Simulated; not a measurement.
## ZnO: 8 runs along one coordinate

System: ZnO (Immm, 2 atoms in the cell).
Method: DFT LDA, scalar-relativistic, plane waves, PAW, no spin polarisation.

The 8 runs differ only in the geometry, by a strain of the cell at fixed fractional positions. Against run 5, the strain is εxx = −0.01 η, εxz = η and εzz = −0.01 η. The structure derives from a Materials Project entry.

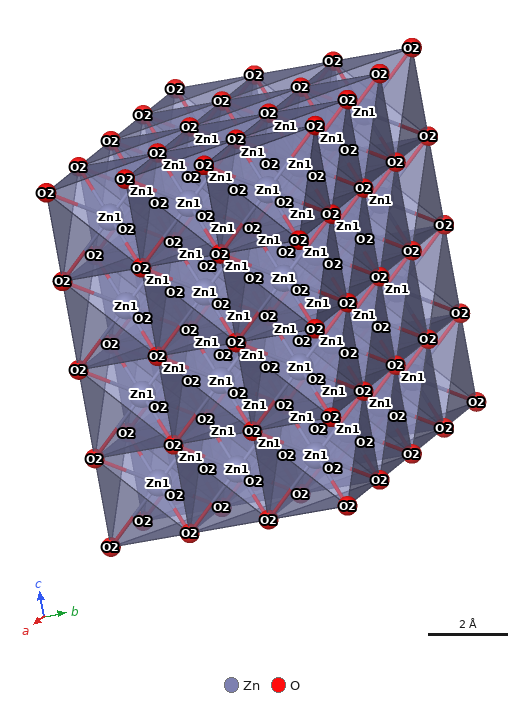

Figure 1. The structure of run 5 (polyhedral view of the reduced cell, repeated 3 × 2 × 3, seen slightly off an axis; polyhedra are completed across the faces of the cell; atoms are numbered from 1 in the order of the input).

## Input of run 5
```yaml
crystal:
  lattice:
    - [0.0244062225, 2.169442, 2.169442]
    - [2.1938482225, 0.0, 2.1938482225]
    - [2.169442, 2.169442, 0.0244062225]
  atoms:
    - { symbol: Zn, position: [0.0, 0.0, 0.0] }
    - { symbol: O, position: [0.5, 0.5, 0.5] }
basis:
  ecutwfc: 420
kpoints:
  mp_grid: { grid: [12, 12, 12] }
hamiltonian:
  xc: lda
scf:
  occupations: { method: gaussian, width: 0.05 }
output:
  forces: true
  stress: true
  eigenvalues: true
```

Lattice vectors (Å) and fractional positions of run 5:
```
   0.024406    2.169442    2.169442
   2.193848    0.000000    2.193848
   2.169442    2.169442    0.024406
Zn  0.000000  0.000000  0.000000
O   0.500000  0.500000  0.500000
```

Run 6 differs from it as follows:
```diff
-    - [0.0244062225, 2.169442, 2.169442]
-    - [2.1938482225, 0.0, 2.1938482225]
-    - [2.169442, 2.169442, 0.0244062225]
+    - [0.0406770375, 2.169442, 2.169442]
+    - [2.2101190375, 0.0, 2.2101190375]
+    - [2.169442, 2.169442, 0.0406770375]
```

## Results, with one run withheld

| run | strain parameter η (%) | free energy per atom, from the lowest run given (meV) | pressure (GPa) | gap on the mesh (eV) |
| --- | --- | --- | --- | --- |
| 1 | −4.1255 | 9.08 | −14.97 | 0.60 |
| 2 | −2.6253 | 2.15 | −15.00 | 0.65 |
| 3 | −0.7501 | 0.00 | −15.01 | 0.68 |
| 4 | −0.3750 | 0.44 | −15.00 | 0.67 |
| 5 | 0.0000 | 1.15 | −15.00 | 0.66 |
| 6 | 0.7501 | ? | ? | ? |
| 7 | 1.1251 | 5.04 | −14.99 | 0.63 |
| 8 | 1.5002 | 6.91 | −14.98 | 0.62 |

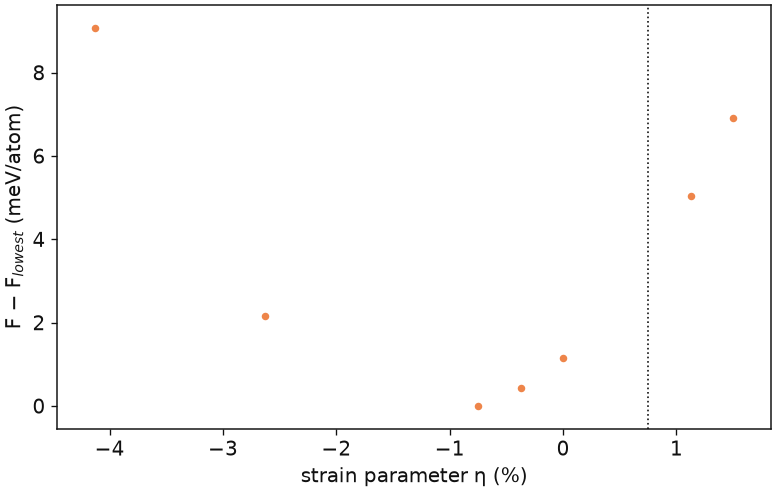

Figure 2. Free energy per atom of the runs given; the dotted line marks run 6.

What should run 6 give?

A cubic polynomial in the coordinate, fitted to the 7 runs given, misses them by at most 0.01 meV per atom. With x = η + 0.7501, it reads F = −0.00021847 + 0.77429 x + 1.0227 x² − 0.0010729 x³ (meV per atom). At run 6 it gives 3.46 meV per atom, and the run itself gives 3.45. The fit has its minimum at η = −1.1284 %. The gap on the mesh lies between 0.60 eV (run 1) and 0.68 eV (run 3); run 6 has 0.64 eV. These are gaps of this functional on this mesh, which can miss the band edges; they aren't the measured gap.

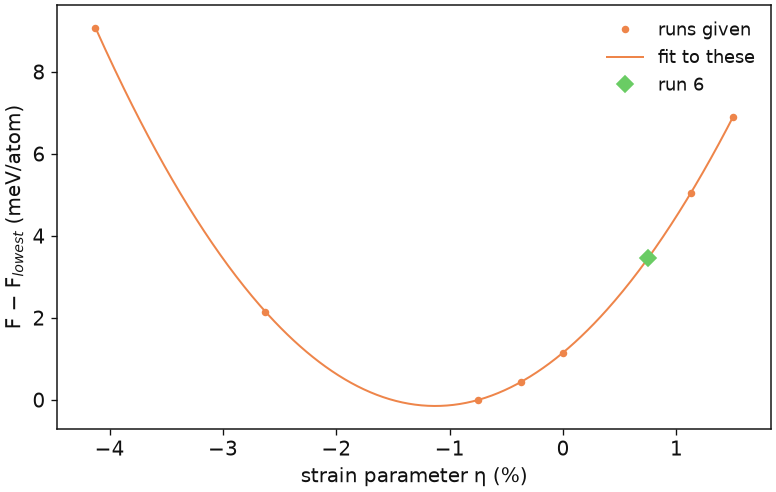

Figure 3. The fit and the withheld run.

## Output, shortened to warnings, some set-up lines, iterations and results (run 6)
```
Basis set: ecut = 420 eV, 403 PW (Γ)
Symmetry: 8 space group operations
k-points: 280 of 1728
Initial density: superposition of atomic densities (neutral atoms: chi_scale 0, normalization atom), corrected by the library's trained network
[...]
SCF iter   1: F=—  HF=-3801.672243 eV  |F-HF|=—  |Δ(HF+E_count)|=         —  Δρ=1.89e-2  dr2=6.26e-2  ethr=1.77e-3  ⟨swp⟩=5.4  Hψ=19191  notcnv=0
SCF iter   2: F=—  HF=-3801.657996 eV  |F-HF|=—  |Δ(HF+E_count)|=   1.42e-2  Δρ=6.54e-3  dr2=9.83e-3  ethr=3.48e-4  ⟨swp⟩=2.0  Hψ=6951  notcnv=0
SCF iter   3: F=—  HF=-3801.655974 eV  |F-HF|=—  |Δ(HF+E_count)|=   2.02e-3  Δρ=3.64e-3  dr2=1.16e-3  ethr=5.46e-5  ⟨swp⟩=2.1  Hψ=6598  notcnv=0
SCF iter   4: F=—  HF=-3801.655307 eV  |F-HF|=—  |Δ(HF+E_count)|=   6.67e-4  Δρ=7.66e-4  dr2=4.43e-5  ethr=6.46e-6  ⟨swp⟩=2.0  Hψ=6548  notcnv=0
SCF iter   5: F=—  HF=-3801.655296 eV  |F-HF|=—  |Δ(HF+E_count)|=   1.09e-5  Δρ=9.38e-5  dr2=7.67e-7  ethr=2.46e-7  ⟨swp⟩=2.6  Hψ=6354  notcnv=0
SCF iter   6: F=-3801.655296 eV  HF=-3801.655296 eV  |F-HF|=3.66e-8  |Δ(HF+E_count)|=   5.79e-8  Δρ=1.59e-5  dr2=3.82e-8  ethr=5.56e-10  ⟨swp⟩=5.4  Hψ=17196  notcnv=0
SCF 1 converged in 6 iterations: F = -3801.655296 eV  dr2 = 3.82e-8
SCF converged after 6 iterations
Free energy (F): -3801.655296 eV
Harris-Foulkes:  -3801.655296 eV  (|F-HF|=3.66e-8)
Internal energy: -3801.655296 eV  (E = F + TS)
E sigma→0 (E₀):  -3801.655296 eV
Fermi energy:    9.267029 eV
--- Per-component energies (eV) ---
  E_band       = 62.333014
  E_kinetic    = 304.208093
  E_local      = -1744.984323  (includes V_loc(G=0)·N_el)
  E_nonlocal   = 673.465129
  E_hartree    = 709.900223
  E_xc         = -206.425774
  E_vxc        = -144.890332  (∫ρ·V_xc dr)
  E_paw        = -1909.383367  (= ΣΔE_a)
  E_vpaw       = -445.265243  (= ΣTr[D̂ρ^β])
  E_aug_tail   = 0.002056  (compensation charges beyond the density's cutoff)
  E_ewald      = -1630.091395
  E_core_change = 1.654063  (= ΣΔE_core)
  E_smearing   = -0.000000  (= −TS)
  E_closure    = 0.000000  (closes the sum)
  Σ components = -3801.655296   (vs F -3801.655296, Δ=0.00e0)
--- Forces (eV/Å), atoms counted from 1 ---
  atom   1  Zn    -0.00000000     0.00000000     0.00000000
  atom   2  O      0.00000000     0.00000000     0.00000000
  max |Σ_I F_I| component: 3.16e-30 eV/Å
--- Stress (GPa, compression-positive) ---
      -14.934088       0.000000      -3.293274
        0.000000     -15.111021       0.000000
       -3.293274       0.000000     -14.934088
  P = ⅓ Tr σ = -14.9931 GPa (-149.931 kbar)
```

Timing: 8 timed runs behind this (LDA single point; inputs of 2 atoms) needed 4 to 4.2 s of wall time each (median 4.1 s), on one thread (processor not recorded). The program was a development build.
